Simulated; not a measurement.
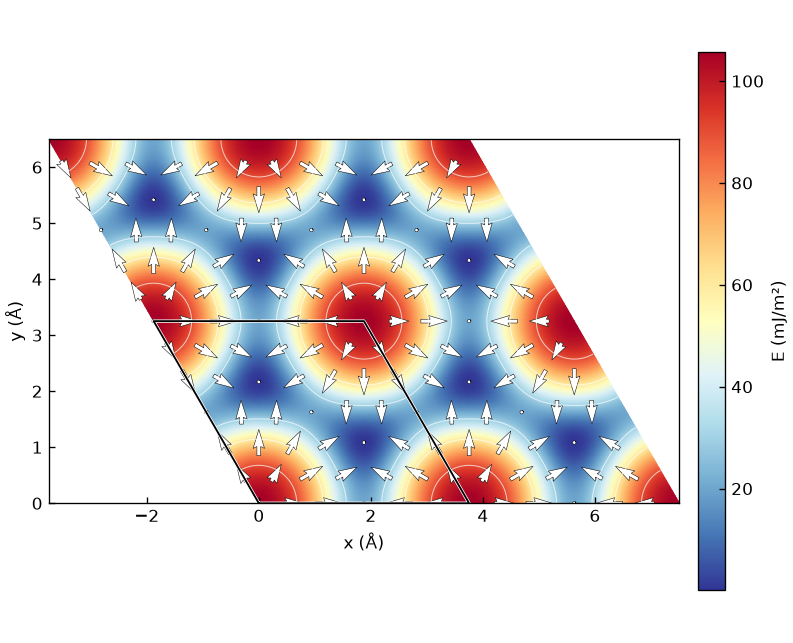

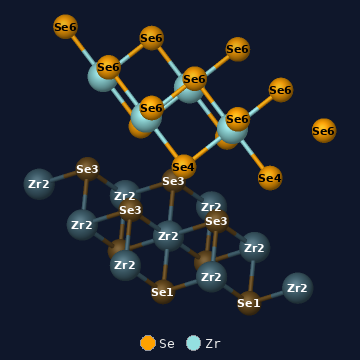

Energy landscape of a bilayer of two ZrSe₂ sheets (1T type), the upper one turned by 180 degrees about the normal (6 atoms in the cell). 
- The upper layer of a bilayer is slid over the lower one; relaxed at each slide: the heights of all atoms; the origin of the map has Se4 above Se3.
- Places are given modulo a cell vector. The map is drawn in real space over the plane of the slide.
- The grid has 6 × 6 points; 7 points were computed and 29 follow by symmetry.
- Energies are in mJ/m², from the lowest grid point.
- Computed with an electronic-structure code, DFT PBE+D3(BJ), scalar-relativistic, plane waves, PAW. Settings: cutoff 420 eV, k-mesh 9×9×1, gaussian smearing 0.05 eV, no spin polarisation.

The picture shows a smooth colour map with a few white contour lines, arrows along the force (downhill), their lengths compressed, the outline of one cell of the 2 × 2 shown. Between grid points the surface is interpolated. The second picture is the structure at the lowest point; the lower layer is drawn fainter.

Question: Where are the wells?

Answer: The lowest grid point is at (2/6, 4/6) of the cell vectors; the map holds 2 wells of about this depth. The highest grid point, (0/6, 0/6) of the cell vectors, lies 106 mJ/m² above the lowest. On the interpolated surface the easiest way out of the lowest well to a well of about the same depth near (4/6, 2/6) of the cell vectors passes a barrier of about 20 mJ/m². Facing atoms of the upper layer at the lowest point: Se above Se of a deeper plane, the Zr behind them above Se; at the highest: Se above Se, the Zr behind them above Zr. The relaxed distance between the facing planes is 2.97 Å at the lowest and 3.46 Å at the highest point.

The input of one point:

```yaml
crystal:
  lattice:
    - [3.7546299766, 0.0, 0.0]
    - [-1.8773149883, 3.2516049415, 0.0]
    - [0.0, 0.0, 23.8752162752]
  atoms:
    - { symbol: Se, position: [0.6666666667, 0.3333333333, 0.188479968] }
    - { symbol: Zr, position: [0.0, 0.0, 0.2552629285] }
    - { symbol: Se, position: [0.3333333333, 0.6666666667, 0.3217889681] }
    - { symbol: Se, position: [0.6666666667, 1.3333333333, 0.4553623502] }
    - { symbol: Zr, position: [1.3333333333, 1.6666666667, 0.5218906792] }
    - { symbol: Se, position: [1.0, 1.0, 0.5886717887] }
basis:
  ecutwfc: 420
kpoints:
  mp_grid: { grid: [9, 9, 1] }
hamiltonian:
  xc: pbe
  pseudopotentials: { kind: paw, paw: { folder: soft_1 } }
  dispersion: d3bj
scf:
  occupations: { method: gaussian, width: 0.05 }
output:
  forces: true
  eigenvalues: true
relax:
  adjacent_minimum: "off"
  f_tol: 0.003
  max_steps: 20
  constraints: [{ site: 0 }, { sites: [1, 2, 3, 4, 5], fix: xy }]
efield:
  axis: 3
  dipole_correction: true
  ramp_width: 0.04
```

Time for the 7 points that were run: 52 min on 1 thread of Arm Neoverse N1 (shared host).
